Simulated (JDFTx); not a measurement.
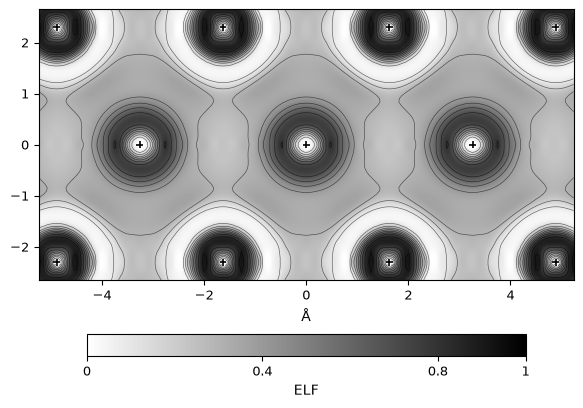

The electron localisation function on a plane through atoms (crosses mark nuclei in the plane).

These are results of Kohn-Sham DFT of a periodic cell, PBEsol, PseudoDojo-SR-PBEsol-0.4.1-standard (JDFTx), not measurements.

Candidates:
A. SrO, a = 5.10 Å, b = 5.10 Å, c = 5.10 Å, α = 90.00°, β = 90.00°, γ = 90.00°. Space group Fm-3m.
B. MgAu, a = 3.26 Å, b = 3.26 Å, c = 3.26 Å, α = 90.00°, β = 90.00°, γ = 90.00°. Space group Pm-3m.
C. NbAl3, a = 3.83 Å, b = 3.83 Å, c = 8.58 Å, α = 90.00°, β = 90.00°, γ = 90.00°. Space group I4/mmm; a cell that goes back to a database of computed crystals (as listed there, or changed since), not necessarily the ambient phase.

> Which system is this?

Candidate B: MgAu on the (011) plane of the conventional cell, which holds Au and Mg. Mg–Au (2.82 Å): the ELF is about 0.35 at the midpoint.

Timing: 3 timed runs behind this (inputs of 2 to 4 atoms) needed 28 s to 15 min of wall time each, on one thread of various AMD EPYC, Arm Neoverse and Intel Xeon processors. The hosts were shared, so the times are rough.
